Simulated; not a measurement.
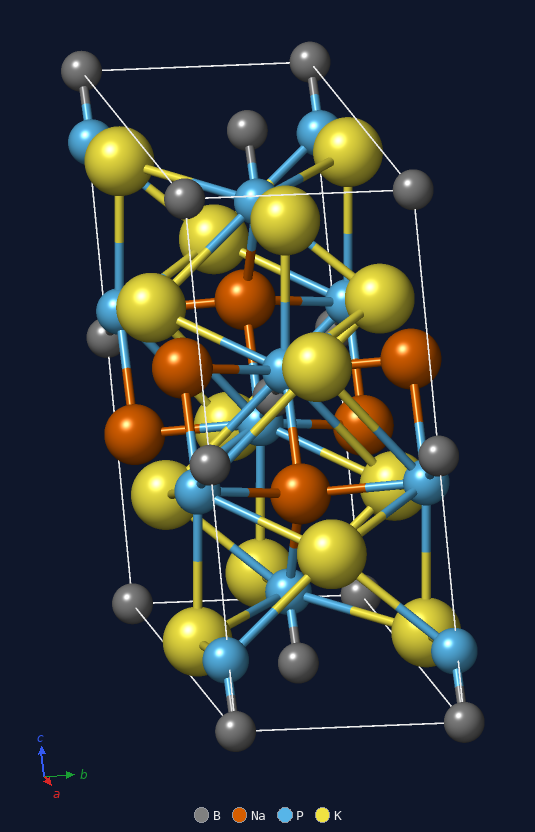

Crystal structure, ball-and-stick style, seen slightly off an axis. One conventional unit cell is framed, with atoms on its boundary repeated. Cell: a = 12.47 Å, b = 4.97 Å, c = 12.01 Å, α = 90.00°, β = 120.94°, γ = 90.00°.

The model is a structure as deposited in the Crystallography Open Database, scaled to 97.9 % of the listed volume; its atoms and cell weren't optimised. A calculation with the program used it as input.

**Notes on the structure:**

Its composition is K$_{2}$NaBP$_{2}$. It is base-centred monoclinic, space group C2/m (No. 12). In the cell are 8 K, 4 Na, 4 B, 8 P, which makes 4 formula units. Each B atom is coordinated by two P in a linear arrangement at about 1.8 Å. The Na atoms are each bonded to four P in a distorted tetrahedral arrangement at about 2.9 Å. P takes two kinds of site: 4i with seven K, one Na and one B (about 3.3 to 3.8 Å to K, 2.9 Å to Na, 1.8 Å to B); 4i with six K, three Na and one B (about 3.3 to 4.0 Å to K, 2.9 Å to Na, 1.8 Å to B). With all bonds counted the structure is a three-dimensional framework. Leaving out the bonds to K and Na, what remains is separate BP2 groups.

Computed with an electronic-structure code, DFT, PAW plane waves, PBE. Settings: a plane-wave cutoff of 420 eV, k-points about 0.28 Å⁻¹ apart, Methfessel-Paxton smearing of 0.011 eV, no spin polarisation.

**What is the electronic character?**

A semiconductor at this level, with a gap of 1.90 eV on the k-mesh.

**Give the Bader charge of each element.**

K +0.77 e; Na +0.79 e; B -0.95 e; P -0.71 to -0.67 e.

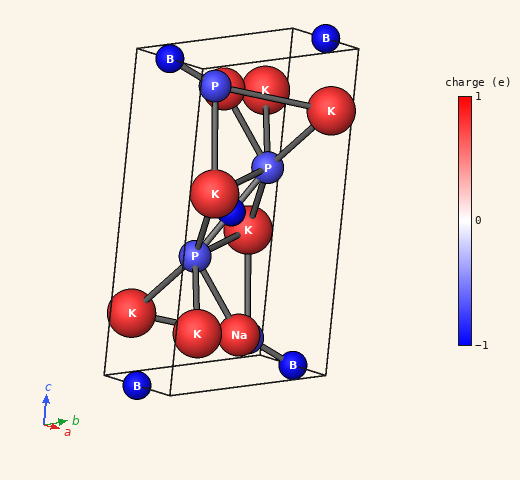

The atoms coloured by those charges. The run's cell of 12 atoms is drawn, so axes and origin can differ from the first picture.

**Is the structure in equilibrium?**

No. The largest force is 0.59 eV/Å, on P. The pressure is 1.4 GPa, so the cell would expand.

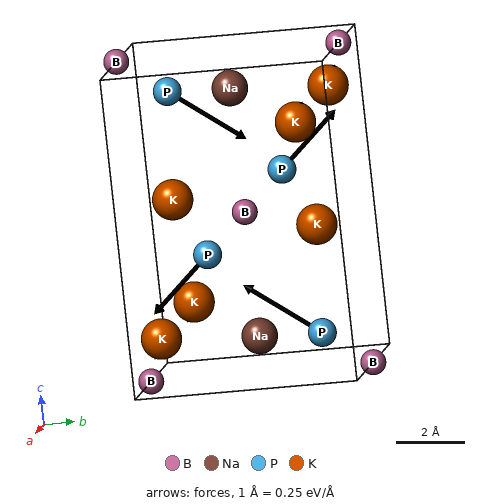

The forces as arrows. The run's cell of 12 atoms is drawn, so axes and origin can differ from the first picture.

Cost: the run behind this (12 atoms in its input) needed 2.8 min (wall time) on one thread (processor not recorded). The program was a development build.
